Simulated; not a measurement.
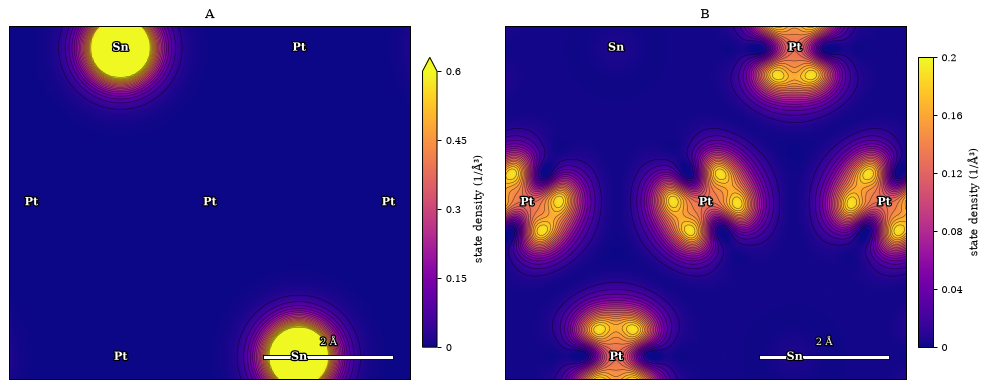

SnPt$_{3}$: densities of the states in two energy windows, on the (111) plane of the conventional cell.

Space group Pm-3m; the calculation finds a residual pressure of about 10 GPa at this fixed cell. Spin-orbit coupling, left out here, splits and shifts the levels of such heavy elements, by tenths of an eV up to several eV.

Theory: DFT PBE, scalar-relativistic, plane waves, PAW.

Core electrons are frozen (PAW), so the fields are smoothed inside the atomic spheres.

### Match the panels to the energy ranges (zero at the Fermi level): −22.05 to −21.92 eV and −0.25 to +0.25 eV.

Panel A: −22.05 to −21.92 eV, a separate group of bands (semicore or deep states), mainly Sn 4d (over 95 %).
Panel B: −0.25 to +0.25 eV, the states at the Fermi level, mainly Pt 5d (95 %).
The characters are Löwdin shares on a minimal set of atomic orbitals.

Of two timed runs behind this (inputs of 4 atoms), the shorter needed 11 s of wall time and the longer 36 s, on one thread of Arm Neoverse N1. The hosts were shared with other jobs. The program was a development build.
